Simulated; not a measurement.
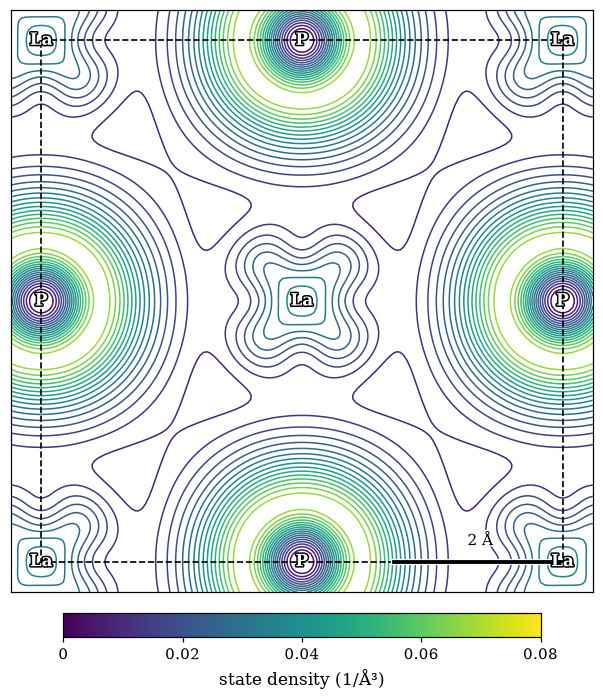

*LaP. Density of the Kohn–Sham states from −1.2 to 0.0 eV about the Fermi level (the filled states just under the Fermi level), scaled to one electron a cell: a map on the (010) plane of the conventional cell.*

Space group Fm-3m.

The calculation used DFT r2SCAN, scalar-relativistic, plane waves, PAW.

The plotted fields are those of the smooth pseudo-waves, so they aren't physical inside the PAW spheres.

```yaml
crystal:
  lattice:
    - [6.02500, 0.00000, 0.00000]
    - [0.00000, 6.02500, 0.00000]
    - [0.00000, 0.00000, 6.02500]
  atoms:
    - { symbol: La, position: [0.00000, 0.00000, 0.00000] }
    - { symbol: La, position: [0.50000, 0.50000, 0.00000] }
    - { symbol: La, position: [0.50000, 0.00000, 0.50000] }
    - { symbol: La, position: [0.00000, 0.50000, 0.50000] }
    - { symbol: P, position: [0.50000, 0.00000, 0.00000] }
    - { symbol: P, position: [0.00000, 0.50000, 0.00000] }
    - { symbol: P, position: [0.00000, 0.00000, 0.50000] }
    - { symbol: P, position: [0.50000, 0.50000, 0.50000] }
```

**Describe these states.**

Projected on a minimal set of atomic orbitals (Löwdin), they are P 3p (70 %) and La 5d (25 %). In space (atomic cells sized by Bader volumes) the density divides as P about 75 % and La about 25 %.

Cost of the run: 10 s on 1 thread of Arm Neoverse N1, on a shared host, peak memory 0.48 GiB.
